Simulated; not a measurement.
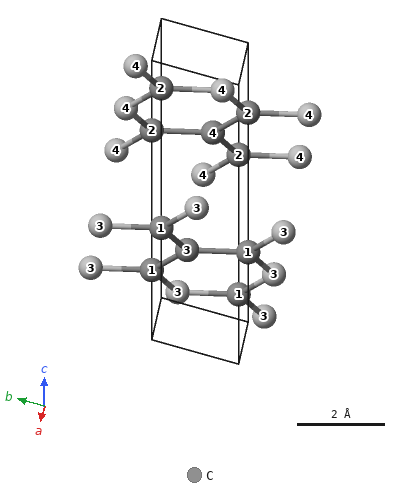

**Figure 1.** The structure as given in the input (ball-and-stick view of the cell of the calculation, seen at an oblique angle; neighbours outside the cell are drawn fainter; atoms are numbered from 1 in the order of the input). Near neighbours in the crystal (not all of them lie inside the picture): C has 3 C at 1.42 Å.

Geometry relaxation of C

The run: geometry relaxation of C (P6₃/mmc, 4 atoms in the cell). Method and program: DFT r2SCAN, scalar-relativistic, plane waves, PAW, no spin polarisation.

The structure derives from a Materials Project entry. Figures and captions count atoms from 1; the log counts them from 0 in places.

The program's output
```
Engine: dft, x86_64-unknown-linux-gnu
Pseudopotentials: kind: paw
Pseudopotential: C, paw, valence charge 4, recommended cutoff 500 eV (meta_gga), C.paw
Functional definition: r2SCAN
  parameter k0 = 0.174
  parameter k1 = 0.065
  parameter a1 = 4.9479
  exchange = r2scan_x(k0 = k0, k1 = k1, a1 = a1)
  correlation = r2scan_c
Crystal: 4 atoms, lattice volume = 36.751 Å³
Basis set: ecut = 500 eV, 943 PW (Γ), exchange–correlation on 72×72×216 points (64 copies of the dense FFT grid, shifted against one another)
Bands: 12, of which v1, the nominal top of the filled ones, is band 8 counted from 1 (7 counted from 0)
Symmetry: 24 space group operations
Space group: P63/mmc (ITA 194), of the structure as read, at distance tolerance 3.3e-5 Å
k-points: 148 of 1944
Non-local potential: C, projectors of the file, l = 0: 2, l = 1: 2, l = 2: 1
PAW form: soft (Blöchl's): semilocal exchange-correlation on the pseudo side does not see the compensation charge
PAW frozen core: C, regenerated for the run's functional (the file was generated under x = pbe(κ = 0.804, μ = 0.2195149727645171), c = pbe(β = 0.06672455060314922))
PAW one-centre angular grid: C, 302 points (default); XC on 239 of its mesh's 2573 points in the sphere
Initial density: superposition of atomic densities (neutral atoms: chi_scale 0, normalization atom), corrected by the library's trained network
Initial wavefunctions: pseudopotential atomic-orbital guess
Functional: x = r2scan, c = r2scan; τ floored in thin density (d = 2e-4 eV/Å³)
SCF iter   1: F=—  HF=-1006.596348 eV  |F-HF|=—  |Δ(HF+E_count)|=         —  Δρ=7.37e-3  dr2=5.56e-3  dr2_τ=8.25e-1  ethr=1.77e-3  ⟨swp⟩=5.8  Hψ=10091  notcnv=0
preconditioner: auto → none  [metal: Δε(μ)=0.010 eV  Ē_g=16.612 eV  σ=0.100 eV  W_gap=0.06  n_scr=4 (ndim 8)  ℏωp=24.5 eV  f_vac=0.033  D(μ)=0.16/eV (n_scr^D=0)  sad-step TF]
SCF iter   2: F=—  HF=-1006.672418 eV  |F-HF|=—  |Δ(HF+E_count)|=   7.61e-2  Δρ=5.29e-3  dr2=3.10e-3  dr2_τ=1.36e-4  ethr=3.48e-5  ⟨swp⟩=2.0  Hψ=4736  notcnv=0
SCF iter   3: F=—  HF=-1006.672540 eV  |F-HF|=—  |Δ(HF+E_count)|=   1.23e-4  Δρ=1.33e-3  dr2=3.85e-4  dr2_τ=1.37e-4  ethr=1.94e-5  ⟨swp⟩=2.6  Hψ=3090  notcnv=0
SCF iter   4: F=—  HF=-1006.672479 eV  |F-HF|=—  |Δ(HF+E_count)|=   6.13e-5  Δρ=7.81e-4  dr2=1.01e-4  dr2_τ=7.28e-6  ethr=2.41e-6  ⟨swp⟩=2.0  Hψ=2792  notcnv=0
SCF iter   5: F=—  HF=-1006.672468 eV  |F-HF|=—  |Δ(HF+E_count)|=   1.05e-5  Δρ=1.18e-4  dr2=4.21e-6  dr2_τ=5.94e-7  ethr=6.30e-7  ⟨swp⟩=2.7  Hψ=3062  notcnv=0
SCF iter   6: F=—  HF=-1006.672468 eV  |F-HF|=—  |Δ(HF+E_count)|=   7.63e-7  Δρ=5.13e-5  dr2=3.75e-7  dr2_τ=2.82e-8  ethr=2.63e-8  ⟨swp⟩=2.3  Hψ=2921  notcnv=0
SCF iter   7: F=-1006.672468 eV  HF=-1006.672468 eV  |F-HF|=8.68e-9  |Δ(HF+E_count)|=   1.12e-7  Δρ=1.53e-5  dr2=3.96e-8  dr2_τ=2.99e-9  ethr=6.25e-10  ⟨swp⟩=5.8  Hψ=8668  notcnv=0
SCF 1 converged in 7 iterations: F = -1006.672468 eV  dr2 = 3.96e-8
  greatest PAW one-centre occupation: 0.687 electrons in one spin orbital (limit 2), on the C atom at site 1 (counted from 0), in its partial waves of l = 0
relax step   1: F+E_penalty+E_count = -1006.67246783 eV  Δ(F+E_penalty+E_count) = +0.000e0 eV  max|allowed force component| = 7.401e-16 eV/Å  Δτ_max = 0.0000 Å  P = +0.039 GPa  Ω = 36.751 Å³  (7 SCF iters, dr2 threshold 1.00e-7 eV, accepted)
Initial density: handed on by an earlier stage of this run
Initial wavefunctions: pseudopotential atomic-orbital guess (no wavefunctions were taken with the density)
iter 1 solved again at ethr=1.82e-7 eV; its pass at ethr=3.10e-3 eV (dr2=2.92e-5 eV) is discarded
SCF iter   1: F=—  HF=-1006.672468 eV  |F-HF|=—  |Δ(HF+E_count)|=         —  Δρ=1.55e-5  dr2=4.08e-8  dr2_τ=3.06e-9  ethr=1.82e-7  ⟨swp⟩=4.0  Hψ=15478  notcnv=0
preconditioner: auto → none  [metal: Δε(μ)=0.010 eV  Ē_g=16.627 eV  σ=0.100 eV  W_gap=0.06  n_scr=4 (ndim 8)  ℏωp=24.5 eV  f_vac=0.028  D(μ)=0.16/eV (n_scr^D=0)]
SCF iter   2: F=—  HF=-1006.672468 eV  |F-HF|=—  |Δ(HF+E_count)|=   5.27e-8  Δρ=6.52e-6  dr2=5.40e-9  dr2_τ=6.48e-10  ethr=2.55e-10  ⟨swp⟩=2.4  Hψ=3082  notcnv=0
SCF iter   3: F=—  HF=-1006.672468 eV  |F-HF|=—  |Δ(HF+E_count)|=   1.33e-9  Δρ=1.09e-6  dr2=1.33e-10  dr2_τ=1.04e-11  ethr=3.37e-11  ⟨swp⟩=2.3  Hψ=2907  notcnv=0
SCF iter   4: F=-1006.672468 eV  HF=-1006.672468 eV  |F-HF|=3.07e-12  |Δ(HF+E_count)|=  9.05e-11  Δρ=1.16e-7  dr2=4.05e-12  dr2_τ=6.17e-13  ethr=1.00e-12  ⟨swp⟩=5.7  Hψ=7772  notcnv=0
SCF 2 converged in 4 iterations: F = -1006.672468 eV  dr2 = 4.05e-12
relax step   2: F+E_penalty+E_count = -1006.67246783 eV  Δ(F+E_penalty+E_count) = -5.216e-9 eV  max|allowed force component| = 7.864e-16 eV/Å  Δτ_max = 0.0000 Å  P = +0.037 GPa  Ω = 36.751 Å³  stress off target by 4.33e-2 GPa  SCF on the basis re-selected at this cell (its energy is not comparable with the rows above)  (4 SCF iters)
```

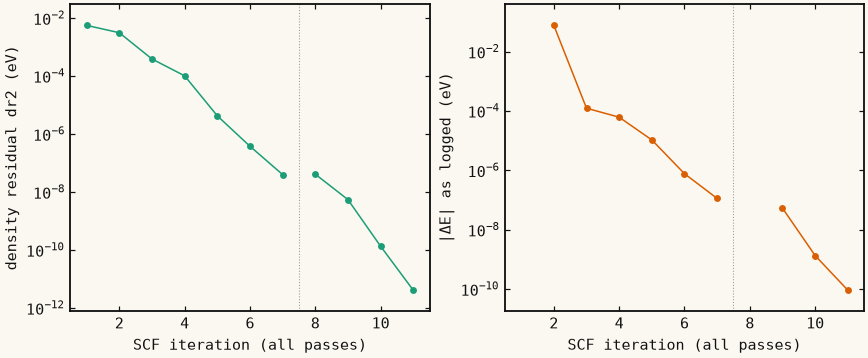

**Figure 2.** Convergence of the self-consistent field: density residual dr2 and size of the energy change against the SCF iteration. The dotted lines part the SCF passes of the relaxation: geometry steps, rejected trials and re-solves on a re-selected basis. The passes take 7 and 4 iterations.

```
basis re-selected at this cell: Δ(F+E_penalty+E_count) = -5.216e-9 eV, ΔP = -0.002 GPa vs the last step (what re-selecting the basis moved, of the pressure what is left beyond the Pulay correction that the steps carried, after the strain that the cell walked since its last selection, with what the two solves' SCF thresholds leave and, on support functions, any second-order correction that the steps lacked; it is no measure of the basis error at this ecutwfc). This SCF's stress stands 4.33e-2 GPa from its target on what of the cell is left free (relax.cell.stress_tol is 5.00e-2 GPa) and its largest allowed force component is 7.86e-16 eV/Å (relax.f_tol is 5.00e-3 eV/Å): within both
SCF converged after 4 iterations
Free energy (F): -1006.672468 eV
Harris-Foulkes:  -1006.672468 eV  (|F-HF|=3.07e-12)
Internal energy: -1006.671659 eV  (E = F + TS)
E sigma→0 (E₀):  -1006.672063 eV
Entropy (-TS):   -0.000809 eV (-0.202 meV/atom)
Fermi energy:    6.503976 eV
--- Per-component energies (eV) ---
  E_band       = -52.156224
  E_kinetic    = 363.486172
  E_local      = -661.722526  (includes V_loc(G=0)·N_el)
  E_nonlocal   = 107.803469
  E_hartree    = 206.131502
  E_xc         = -188.868125
  E_vxc        = -261.622535  (∫ρ·V_xc dr)
  E_paw        = -403.516237  (= ΣΔE_a)
  E_vpaw       = -27.015656  (= ΣTr[D̂ρ^β])
  E_aug_tail   = 0.000021  (compensation charges beyond the density's cutoff)
  E_vtau       = 14.651838  (kinetic-family band-sum trace: ∫τ·v_τ [+ j·A + Jᵃ·Aᵃ] dr)
  E_ewald      = -429.886840
  E_core_change = -0.099095  (= ΣΔE_core)
  E_smearing   = -0.000809  (= −TS)
  E_closure    = 0.000000  (closes the sum)
  Σ components = -1006.672468   (vs F -1006.672468, Δ=0.00e0)
--- Forces (eV/Å), atoms counted from 1 ---
  atom   1  C     -0.00000000    -0.00000000     0.00000000
  atom   2  C      0.00000000     0.00000000     0.00000000
  atom   3  C      0.00000000     0.00000000     0.00000000
  atom   4  C      0.00000000    -0.00000000     0.00000000
  max |Σ_I F_I| component: 3.70e-17 eV/Å
--- Stress (GPa, compression-positive) ---
        0.034183      -0.000000       0.000000
       -0.000000       0.034183       0.000000
        0.000000       0.000000       0.043304
  P = ⅓ Tr σ = 0.0372 GPa (0.372 kbar)
--- Band table (eV; the first three rows and the last of 148) ---
  k-point 0: bands = ["-14.4400", "-14.2372", "-2.3592", "-0.7831", "3.2679", "3.2679", "3.2794", "3.2794", "10.5187", "15.2597", "15.2597", "15.2955"]
  k-point 1: bands = ["-14.4270", "-14.2514", "-2.2685", "-0.9089", "3.2686", "3.2686", "3.2786", "3.2786", "10.8213", "15.2620", "15.2620", "15.2930"]
  k-point 2: bands = ["-14.3910", "-14.2897", "-2.0125", "-1.2335", "3.2707", "3.2707", "3.2765", "3.2765", "11.6700", "14.3944", "15.2684", "15.2684"]
  k-point 147: bands = ["-7.0103", "-7.0103", "-7.0071", "-7.0071", "-4.6632", "-4.6632", "6.5086", "6.5086", "6.5131", "6.5131", "17.0919", "17.0919"]
--- Relaxed structure (1 steps of the walk, 1 accepted, 1 SCFs on fresh bases) ---
  F+E_penalty+E_count = -1006.67246783 eV   max|allowed force component| = 7.864e-16 eV/Å   (the final SCF, on the basis selected at the relaxed cell)
  cell:  # Å, volume = 36.7512 Å³
    - [2.4558081671404723, 2.8867574153830046e-11, 0.0]
    - [-1.2279040835952362, 2.126792259550516, 0.0]
    - [0.0, 0.0, 7.0364237688]
  atoms:
    - { symbol: C, position: [0.0, 0.0, 0.24999999999999992] }
    - { symbol: C, position: [0.0, 0.0, 0.7499999999999998] }
    - { symbol: C, position: [0.3333333333333333, 0.6666666666666667, 0.24999999999999992] }
    - { symbol: C, position: [0.6666666666666667, 0.3333333333333333, 0.7499999999999998] }
```

Trajectory as extended XYZ (Å, eV, eV/Å), 2 frames, from step=1 to step=2
```
4
Lattice="2.4558 0.0000 0.0000 -1.2279 2.1268 0.0000 0.0000 0.0000 7.0364" Properties=species:S:1:pos:R:3:forces:R:3 step=1 energy=-1006.67247 pressure_GPa=0.04
C     0.0000    0.0000    1.7591    0.0000   0.0000   0.0000
C     0.0000    0.0000    5.2773    0.0000   0.0000   0.0000
C     0.0000    1.4179    1.7591    0.0000   0.0000   0.0000
C     1.2279    0.7089    5.2773    0.0000   0.0000   0.0000
4
Lattice="2.4558 0.0000 0.0000 -1.2279 2.1268 0.0000 0.0000 0.0000 7.0364" Properties=species:S:1:pos:R:3:forces:R:3 step=2 energy=-1006.67247 pressure_GPa=0.04
C     0.0000    0.0000    1.7591    0.0000   0.0000   0.0000
C     0.0000    0.0000    5.2773    0.0000   0.0000   0.0000
C     0.0000    1.4179    1.7591    0.0000   0.0000   0.0000
C     1.2279    0.7089    5.2773    0.0000   0.0000   0.0000
```

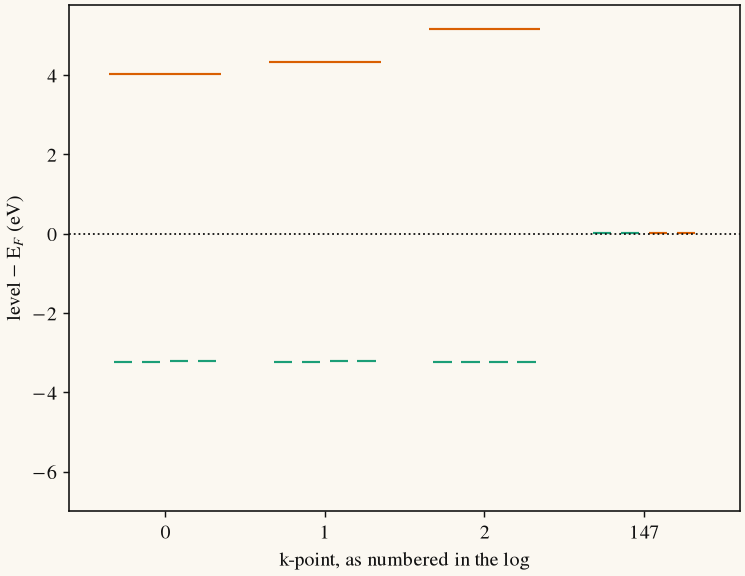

**Figure 3.** Kohn–Sham levels near the Fermi level (dotted) at the few k-points that the log prints; levels within 0.02 eV of each other stand side by side. The system is metallic on the full mesh.

The run was set up as follows.

Input
```yaml
crystal:
  lattice:
    - [2.4558081671, 0.0, 0.0]
    - [-1.2279040836, 2.1267922596, 0.0]
    - [0.0, 0.0, 7.0364237688]
  atoms:
    - { symbol: C, position: [0.0, 0.0, 0.25] }
    - { symbol: C, position: [0.0, 0.0, 0.75] }
    - { symbol: C, position: [0.3333333333, 0.6666666667, 0.25] }
    - { symbol: C, position: [0.6666666667, 0.3333333333, 0.75] }
basis:
  ecutwfc: 500
kpoints:
  mp_grid: { grid: [18, 18, 6] }
hamiltonian:
  xc: r2scan
scf:
  occupations: { method: gaussian, width: 0.1 }
output:
  forces: true
  stress: true
  eigenvalues: true
relax:
  adjacent_minimum: "off"
  f_tol: 0.005
  max_steps: 80
  cell: { stress_tol: 0.05 }
```

Launched with:
```bash
dft run input.yaml --threads 1 --pin off --max-ram 2560MiB --backend cpu --events-out ev --progress --plain --runs-dir out
```

Results in brief

- outcome: converged
- space group (tolerance 0.01 Å): P6₃/mmc (194)
- electrons treated: 16
- free energy: −1006.6725 eV
- Fermi energy: 6.504 eV
- gap on the k-point mesh: none (metallic)
- pressure: 0.04 GPa
- final volume: 36.75 Å³
- largest force (length of the vector) at the end: under 0.001 eV/Å
- final cell: a = 2.456 Å, b = 2.456 Å, c = 7.036 Å, α = 90.00°, β = 90.00°, γ = 120.00°
- hardware: 1 thread of Intel Xeon @ 2.90GHz (Ice Lake), 192 GiB of memory available, shared host
- wall time: 14 s
- peak memory: 0.49 GiB
